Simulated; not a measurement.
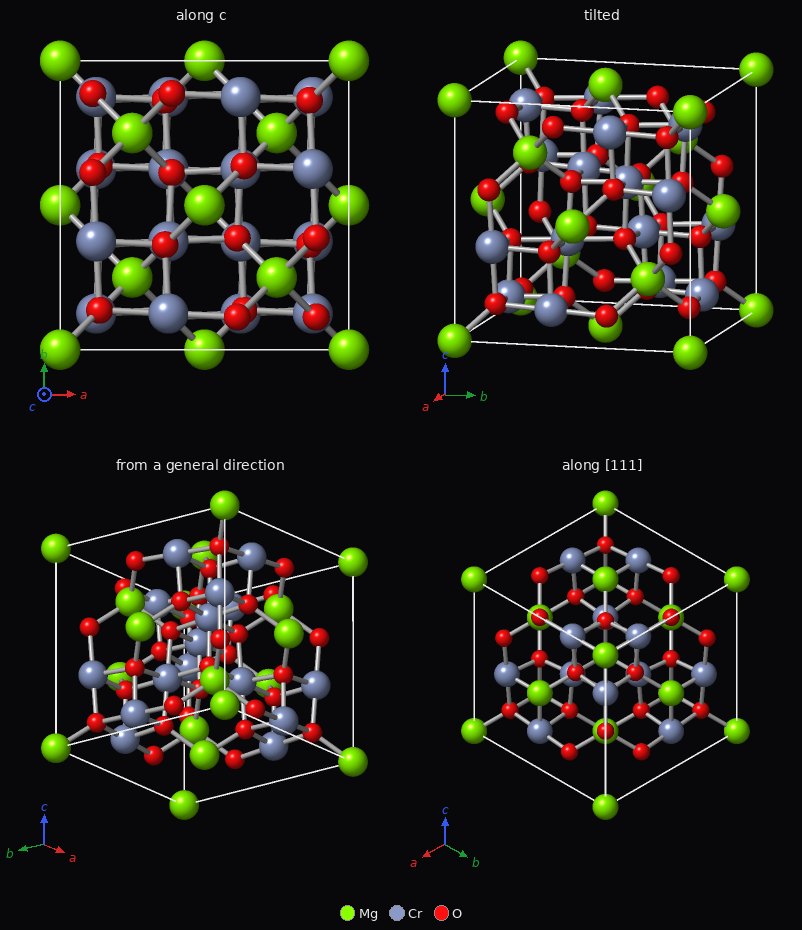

Ball-and-stick representation of a periodic structure, projected along the c axis, slightly off an axis, from a general direction and along [111]. Atoms at the boundary of the conventional unit cell (the box) are drawn once for each face, edge or corner they touch.

Lattice: a = 8.334 Å, b = 8.334 Å, c = 8.334 Å, α = 90.00°, β = 90.00°, γ = 90.00°.

Pairs joined by sticks: Cr–O up to 2.51 Å, Mg–O up to 2.49 Å (cut-off distances).

The composition is MgCr$_{2}$O$_{4}$.

Identify the Bravais lattice.

Answer. Face-centred cubic.

Name the structure type.

Answer. Spinel.

How many neighbours does Cr have, and of what kind?

Answer. Each Cr has six O in a distorted octahedral arrangement at about 2.0 Å. Some metal-metal contacts may not be counted.

The starting point was a structure as deposited in the Crystallography Open Database. Earlier steps of the study may have refined or changed the cell and positions. It was the input of a calculation with the program.

At this level of theory the cell isn't at rest (compressed, at 5 GPa), so its distances can differ from those at equilibrium, the more so the softer the solid.

Cost: the run behind this (14 atoms in its input) took 13 s of wall time on 4 threads of Arm Neoverse V2, with a peak memory of 0.79 GiB. The command was `dft run input.yaml --threads 4 --pin off --max-ram 9216MiB --backend cpu --events-out ev --progress --plain --runs-dir out`. The host was shared, and the program was a development build.
